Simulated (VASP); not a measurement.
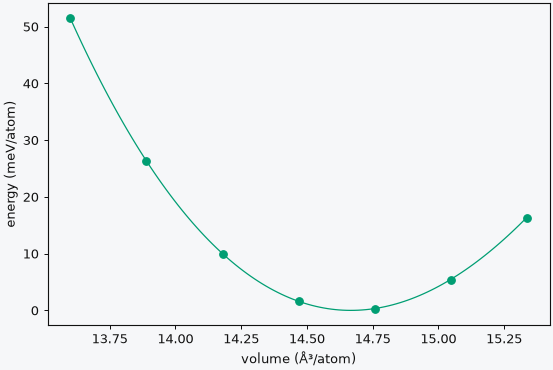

Plotted: energy against volume for TaSi₂, space group P6_422 (No. 181).

The given structure:
```cif
data_structure
_symmetry_space_group_name_H-M 'P 1'
_symmetry_Int_Tables_number 1
_cell_length_a 4.7839
_cell_length_b 4.7839
_cell_length_c 6.5700
_cell_angle_alpha 90.000
_cell_angle_beta 90.000
_cell_angle_gamma 120.000
_cell_volume 130.21
loop_
_atom_site_label
_atom_site_type_symbol
_atom_site_fract_x
_atom_site_fract_y
_atom_site_fract_z
_atom_site_occupancy
Ta1 Ta 0.00000 0.50000 0.33333 1
Ta2 Ta 0.50000 0.50000 0.66667 1
Ta3 Ta 0.50000 0.00000 0.00000 1
Si1 Si 0.31794 0.15897 0.33333 1
Si2 Si 0.15897 0.84103 0.66667 1
Si3 Si 0.84103 0.68206 0.00000 1
Si4 Si 0.68206 0.84103 0.33333 1
Si5 Si 0.84103 0.15897 0.66667 1
Si6 Si 0.15897 0.31794 0.00000 1
```

Computed with VASP 6.6.1: plane-wave DFT, no spin polarisation; energies at scaled volumes of the given cell, shape and fractions fixed, counted from the fit's minimum, third-order Birch-Murnaghan fit. Level: PBE.

k mesh 7×7×4; occupations Fermi–Dirac; smearing width 0.05 eV; potentials VASP PAW PBE potentials, recommended; wave cutoff 520 eV.

From this curve and the settings, what does the calculation give for the pressure at the same points?

The pressure falls from 16.50 GPa at volume 13.60 Å³/atom to −7.56 GPa at 15.34 Å³/atom, and changes sign near 14.67 Å³/atom.

```
volume (Å³/atom)  pressure (GPa)
           13.60           16.50
           13.89           11.37
           14.18            6.75
           14.47            2.59
           14.76           -1.16
           15.05           -4.53
           15.34           -7.56
```

Caveats: the atomic fractions, and in a volume scan the shape, are frozen while scaling, which makes layered, chain and framework solids too stiff.

Wall times with 9 atoms in the input: PBE equation of state (7 runs), 72 s to 10 min each; PBE single point, 1.8 min. They ran on one MPI rank of Intel Xeon Platinum 8488C (Sapphire Rapids). Launch command: `mpirun -np 1 vasp_std > vasp.out`. This isn't a like-for-like benchmark. The hosts were shared with other jobs, which can slow a run.
